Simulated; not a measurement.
## Run report: SiO₂, band-structure calculation (part 2 of 2)

SiO₂ (24 atoms in the cell); DFT r2SCAN, scalar-relativistic, plane waves, PAW, no spin polarisation; cutoff 500 eV, 4×4×4 k-mesh, Gaussian smearing of 0.02 eV. The structure derives from an entry of the Crystallography Open Database.

Geometry of the input (Å; fractional positions):
```
7.0979  0.0000  0.0000
0.0000  7.0979  0.0000
0.0000  0.0000  7.0979
Si 0.2820  0.2820  0.2820
Si 0.2180  0.7180  0.7820
Si 0.7820  0.2180  0.7180
Si 0.7180  0.7820  0.2180
Si 1.0213  1.0213  1.0213
Si 0.4787  -0.0213  0.5213
Si 0.5213  0.4787  -0.0213
Si -0.0213  0.5213  0.4787
O  0.1515  0.1515  0.1515
O  0.3485  0.8485  0.6515
O  0.6515  0.3485  0.8485
O  0.8485  0.6515  0.3485
O  0.6392  0.6625  0.0417
O  0.8608  0.3375  0.5417
O  0.1392  0.8375  0.9583
O  0.3608  0.1625  0.4583
O  0.0417  0.6392  0.6625
O  0.5417  0.8608  0.3375
O  0.9583  0.1392  0.8375
O  0.4583  0.3608  0.1625
O  0.6625  0.0417  0.6392
O  0.3375  0.5417  0.8608
O  0.8375  0.9583  0.1392
O  0.1625  0.4583  0.3608
```

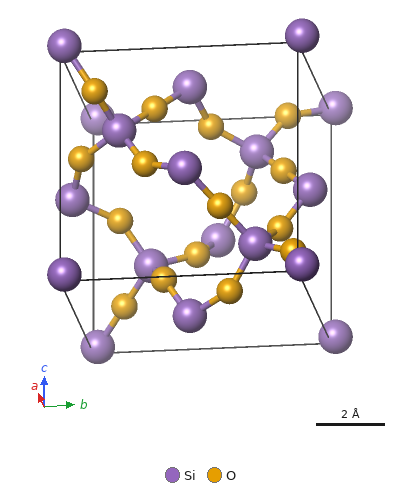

Fig. 1: The structure as given in the input (ball-and-stick view of the cell of the calculation, seen at an oblique angle). An atom can appear more than once, as a periodic image.

## Log, continued
```
--- Forces (eV/Å), atoms counted from 1 ---
  atom   1  Si     0.00115254     0.00115254     0.00115254
  atom   2  Si    -0.00115254    -0.00115254     0.00115254
  atom   3  Si     0.00115254    -0.00115254    -0.00115254
  atom   4  Si    -0.00115254     0.00115254    -0.00115254
  atom   5  Si    -0.00030119    -0.00030119    -0.00030119
  atom   6  Si     0.00030119     0.00030119    -0.00030119
  atom   7  Si    -0.00030119     0.00030119     0.00030119
  atom   8  Si     0.00030119    -0.00030119     0.00030119
  atom   9  O     -0.00107038    -0.00107038    -0.00107038
  atom  10  O      0.00107038     0.00107038    -0.00107038
  atom  11  O     -0.00107038     0.00107038     0.00107038
  atom  12  O      0.00107038    -0.00107038     0.00107038
  atom  13  O      0.00017290    -0.00151588    -0.00404159
  atom  14  O     -0.00017290     0.00151588    -0.00404159
  atom  15  O      0.00017290     0.00151588     0.00404159
  atom  16  O     -0.00017290    -0.00151588     0.00404159
  atom  17  O     -0.00404159     0.00017290    -0.00151588
  atom  18  O     -0.00404159    -0.00017290     0.00151588
  atom  19  O      0.00404159     0.00017290     0.00151588
  atom  20  O      0.00404159    -0.00017290    -0.00151588
  atom  21  O     -0.00151588    -0.00404159     0.00017290
  atom  22  O      0.00151588    -0.00404159    -0.00017290
  atom  23  O      0.00151588     0.00404159     0.00017290
  atom  24  O     -0.00151588     0.00404159    -0.00017290
  max |Σ_I F_I| component: 3.47e-18 eV/Å
--- Stress (GPa, compression-positive) ---
        0.001159      -0.000000       0.000000
       -0.000000       0.001159       0.000000
        0.000000      -0.000000       0.001159
  P = ⅓ Tr σ = 0.0012 GPa (0.012 kbar)
--- Band table (eV; the first three rows and the last of 11) ---
  k-point 0: bands = ["-19.7792", "-18.8803", "-18.8803", "-18.8803", "-18.8661", "-18.8661", "-18.8661", "-17.7624", "-17.7580", "-17.7580", "-17.7580", "-17.7450", "-17.7450", "-17.7224", "-17.7224", "-17.7224", "-9.0684", "-7.0927", "-7.0927", "-7.0927", "-6.8083", "-6.8083", "-6.8083", "-5.1883", "-5.1883", "-5.1883", "-4.7518", "-4.5279", "-4.5279", "-4.5279", "-4.4724", "-4.4724", "-2.3303", "-2.3303", "-2.3303", "-2.2533", "-2.2533", "-2.2533", "-2.1486", "-2.1486", "-1.8258", "-1.8258", "-1.8258", "-1.5302", "-1.5302", "-1.5228", "-1.2208", "-1.2208", "-1.2208", "-0.7520", "-0.7520", "-0.7520", "-0.7074", "-0.7074", "-0.7074", "-0.6135", "0.0393", "0.0393", "0.0393", "0.1108", "0.1108", "0.4957", "0.4957", "0.4957", "6.9082", "9.9873", "9.9873", "9.9873", "10.1854", "10.1854", "10.1854", "10.9627", "10.9627", "10.9627", "11.1113", "11.7783", "12.0422", "12.0422", "12.0422", "12.2359", "12.2359", "12.3166", "12.3166", "12.3166", "12.6380", "12.6380", "12.6380", "13.1592", "13.1592", "13.1592", "13.4223", "13.5262", "13.5262", "14.0362", "14.0362", "14.0362", "14.6944", "14.6944", "14.6944", "14.8961", "15.3150", "15.3150", "15.3150", "15.4140", "15.4140", "15.4140", "16.2026", "16.2026", "16.3932", "16.3932", "16.3932", "16.7010", "17.5626", "17.5626", "17.5626", "17.9268", "17.9268", "18.2875", "18.2875", "18.2875", "19.1660", "19.1660", "19.1660", "19.5290"]
  k-point 1: bands = ["-19.7157", "-19.2402", "-18.8782", "-18.8740", "-18.8715", "-18.8674", "-18.4730", "-17.8279", "-17.7637", "-17.7627", "-17.7534", "-17.7531", "-17.7428", "-17.7414", "-17.7263", "-17.7256", "-8.8970", "-7.7446", "-7.0711", "-7.0133", "-6.8806", "-6.8150", "-6.1919", "-5.3004", "-5.1266", "-5.1000", "-4.7960", "-4.6433", "-4.5658", "-4.5449", "-4.5384", "-4.5015", "-2.3892", "-2.3820", "-2.3651", "-2.3650", "-2.2428", "-2.1507", "-2.1175", "-1.9429", "-1.7632", "-1.7286", "-1.6650", "-1.5065", "-1.4792", "-1.4297", "-1.3691", "-1.2772", "-1.2451", "-1.1505", "-0.7940", "-0.7631", "-0.7058", "-0.6910", "-0.4695", "-0.2856", "-0.0638", "-0.0070", "0.0112", "0.0913", "0.1254", "0.3938", "0.4173", "0.4354", "7.2353", "9.1648", "10.0900", "10.1266", "10.2846", "10.2934", "10.5270", "10.9424", "10.9903", "11.1053", "11.1339", "11.4000", "11.5116", "11.7751", "11.8983", "11.9650", "12.0625", "12.1329", "12.4090", "12.4837", "12.6225", "12.6348", "12.8412", "13.0203", "13.2383", "13.4218", "13.6216", "13.7937", "13.8391", "13.8698", "14.0510", "14.0948", "14.5336", "14.6844", "14.8422", "14.9052", "15.2852", "15.3125", "15.3738", "15.4938", "15.6654", "15.9254", "16.1838", "16.1949", "16.2875", "16.6066", "16.7153", "16.8475", "17.1838", "17.5328", "17.6686", "17.6827", "17.9380", "18.2883", "18.5519", "18.6012", "18.7653", "18.7676", "19.2550", "19.2624"]
  k-point 2: bands = ["-19.5305", "-19.5305", "-18.8745", "-18.8745", "-18.8703", "-18.8703", "-18.0995", "-18.0995", "-17.7650", "-17.7650", "-17.7524", "-17.7524", "-17.7352", "-17.7352", "-17.7335", "-17.7335", "-8.4218", "-8.4218", "-7.0311", "-7.0311", "-6.8424", "-6.8424", "-5.6383", "-5.6383", "-4.9524", "-4.9524", "-4.8872", "-4.8872", "-4.6047", "-4.6047", "-4.5420", "-4.5420", "-2.4378", "-2.4378", "-2.4023", "-2.4023", "-2.1557", "-2.1557", "-1.8472", "-1.8472", "-1.6725", "-1.6725", "-1.5975", "-1.5975", "-1.4417", "-1.4417", "-1.3398", "-1.3398", "-1.3015", "-1.3015", "-0.8099", "-0.8099", "-0.6484", "-0.6484", "-0.2638", "-0.2638", "-0.1204", "-0.1204", "0.1060", "0.1060", "0.2559", "0.2559", "0.2687", "0.2687", "8.0869", "8.0869", "10.2725", "10.2725", "10.4739", "10.4739", "10.7308", "10.7308", "10.9621", "10.9621", "11.1150", "11.1150", "11.4771", "11.4771", "11.7687", "11.7687", "12.0340", "12.0340", "12.4057", "12.4057", "12.5425", "12.5425", "12.9748", "12.9748", "13.4720", "13.4720", "13.5053", "13.5053", "14.1000", "14.1000", "14.5022", "14.5022", "14.6720", "14.6720", "14.7647", "14.7647", "15.3644", "15.3644", "15.3932", "15.3932", "15.9413", "15.9413", "15.9852", "15.9852", "16.7565", "16.7565", "17.0735", "17.0735", "17.2643", "17.2643", "17.6833", "17.6833", "18.1289", "18.1289", "18.4651", "18.4651", "18.7332", "18.7332", "18.9753", "18.9753"]
  k-point 10: bands = ["-19.3386", "-19.3386", "-19.3386", "-19.3386", "-18.3713", "-18.3713", "-18.3713", "-18.3713", "-17.7451", "-17.7451", "-17.7451", "-17.7451", "-17.7251", "-17.7251", "-17.7251", "-17.7251", "-8.0336", "-8.0336", "-8.0336", "-8.0336", "-5.7190", "-5.7190", "-5.7190", "-5.7190", "-4.9259", "-4.9259", "-4.9259", "-4.9259", "-4.8108", "-4.8108", "-4.8108", "-4.8108", "-2.5281", "-2.5281", "-2.5281", "-2.5281", "-1.8452", "-1.8452", "-1.8452", "-1.8452", "-1.6917", "-1.6917", "-1.6917", "-1.6917", "-1.2458", "-1.2458", "-1.2458", "-1.2458", "-1.2091", "-1.2091", "-1.2091", "-1.2091", "-0.4180", "-0.4180", "-0.4180", "-0.4180", "-0.2195", "-0.2195", "-0.2195", "-0.2195", "0.5021", "0.5021", "0.5021", "0.5021", "9.4254", "9.4254", "9.4254", "9.4254", "9.8649", "9.8649", "9.8649", "9.8649", "10.6230", "10.6230", "10.6230", "10.6230", "11.7112", "11.7112", "11.7112", "11.7112", "11.9920", "11.9920", "11.9920", "11.9920", "13.1812", "13.1812", "13.1812", "13.1812", "13.8781", "13.8781", "13.8781", "13.8781", "14.5215", "14.5215", "14.5215", "14.5215", "15.1956", "15.1956", "15.1956", "15.1956", "15.9113", "15.9113", "15.9113", "15.9113", "16.2948", "16.2948", "16.2948", "16.2948", "16.6732", "16.6732", "16.6732", "16.6732", "16.9740", "16.9740", "16.9740", "16.9740", "17.7073", "17.7073", "17.7073", "17.7073", "18.7615", "18.7615", "18.7615", "18.7615"]
--- Löwdin populations: 24 sites ---
  site symbol       q [e]
     0     Si      2.1181
     1     Si      2.1181
     2     Si      2.1181
     3     Si      2.1181
     4     Si      2.1171
     5     Si      2.1171
     6     Si      2.1171
     7     Si      2.1171
     8      O      6.8362
     9      O      6.8362
    10      O      6.8362
    11      O      6.8362
    12      O      6.8315
    13      O      6.8315
    14      O      6.8315
    15      O      6.8315
    16      O      6.8315
    17      O      6.8315
    18      O      6.8315
    19      O      6.8315
    20      O      6.8315
    21      O      6.8315
    22      O      6.8315
    23      O      6.8315
  spilling = 0.013564 (of n_electrons = 128.000000)
```

## File populations.tsv
```
# site	symbol	l	j	q
# orbitals = lowdin
# n_electrons = 128.000000
# spilling = 0.013564
0	Si	0_3S	-	0.654941
0	Si	1_3P	-	1.463132
1	Si	0_3S	-	0.654941
1	Si	1_3P	-	1.463132
2	Si	0_3S	-	0.654941
2	Si	1_3P	-	1.463132
3	Si	0_3S	-	0.654941
3	Si	1_3P	-	1.463132
4	Si	0_3S	-	0.655908
4	Si	1_3P	-	1.461160
5	Si	0_3S	-	0.655908
5	Si	1_3P	-	1.461160
6	Si	0_3S	-	0.655908
6	Si	1_3P	-	1.461160
7	Si	0_3S	-	0.655908
7	Si	1_3P	-	1.461160
8	O	0_2S	-	1.585944
8	O	1_2P	-	5.250240
9	O	0_2S	-	1.585944
9	O	1_2P	-	5.250240
10	O	0_2S	-	1.585944
10	O	1_2P	-	5.250240
11	O	0_2S	-	1.585944
11	O	1_2P	-	5.250240
12	O	0_2S	-	1.605161
12	O	1_2P	-	5.226385
13	O	0_2S	-	1.605161
13	O	1_2P	-	5.226385
14	O	0_2S	-	1.605161
14	O	1_2P	-	5.226385
15	O	0_2S	-	1.605161
15	O	1_2P	-	5.226385
16	O	0_2S	-	1.605161
16	O	1_2P	-	5.226385
17	O	0_2S	-	1.605161
17	O	1_2P	-	5.226385
18	O	0_2S	-	1.605161
18	O	1_2P	-	5.226385
19	O	0_2S	-	1.605161
19	O	1_2P	-	5.226385
20	O	0_2S	-	1.605161
20	O	1_2P	-	5.226385
21	O	0_2S	-	1.605161
21	O	1_2P	-	5.226385
22	O	0_2S	-	1.605161
22	O	1_2P	-	5.226385
23	O	0_2S	-	1.605161
23	O	1_2P	-	5.226385
```

## Summary

| quantity | value |
| --- | --- |
| outcome | converged |
| space group (tolerance 0.01 Å) | P2₁3 (198) |
| electrons treated | 128 |
| free energy | −14240.5039 eV |
| Fermi energy | 3.705 eV |
| gap on the k-point mesh | 6.41 eV |
| gap on the band path | 6.40 eV |
| pressure | 0.00 GPa |
| largest force (length of the vector) | 0.004 eV/Å |
| hardware | 4 threads of Intel Xeon @ 2.50GHz (Skylake/Cascade Lake), 32 GiB of memory available, shared host |
| wall time | 2.3 min (CPU time 9.2 min) |
| peak memory | 3.4 GiB |
